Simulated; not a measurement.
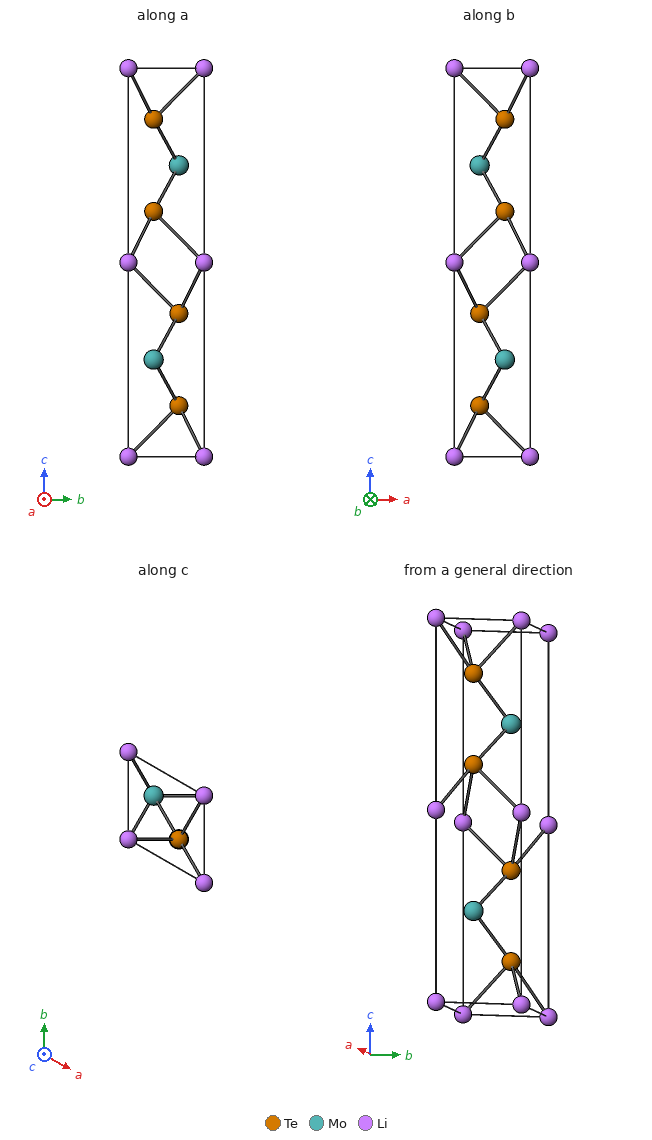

The crystal in a ball-and-stick representation, seen along the a axis, along the b axis, along the c axis and from a general direction. The conventional unit cell is outlined; an atom on or near a face, edge or corner is repeated at each equivalent position.

Cell parameters: a = 3.51 Å, b = 3.51 Å, c = 15.60 Å, α = 90.00°, β = 90.00°, γ = 120.00°.

Counted as bonded: Li–Te up to 3.46 Å, Mo–Te up to 3.45 Å (cut-off distances).

Determine the stoichiometry.

LiTe2Mo. The cell holds 2 Li, 4 Te, 2 Mo, counting shared atoms by their share.

Identify the space group.

P6_3/mmc (No. 194), with Te on 4f, Mo on 2d and Li on 2a.

Is the bonded network molecular, chain-like, layered or three-dimensional?

With all bonds counted the structure is a three-dimensional framework. Leaving out the bonds to Li, what remains is Te2Mo layers parallel to (001).

Origin of the cell: a structure based on an entry of the Crystallography Open Database. The geometry comes from a coarse first relaxation with the program, DFT PBE+D3(BJ), scalar-relativistic, plane waves, PAW.

Time and hardware: the PBE+D3(BJ) cell relaxation behind this (8 atoms in its input) took 21 s of wall time on 2 threads of Intel Xeon Platinum 8488C (Sapphire Rapids), with a peak memory of 0.57 GiB. The host was shared, so the time is rough. The program was a development build.
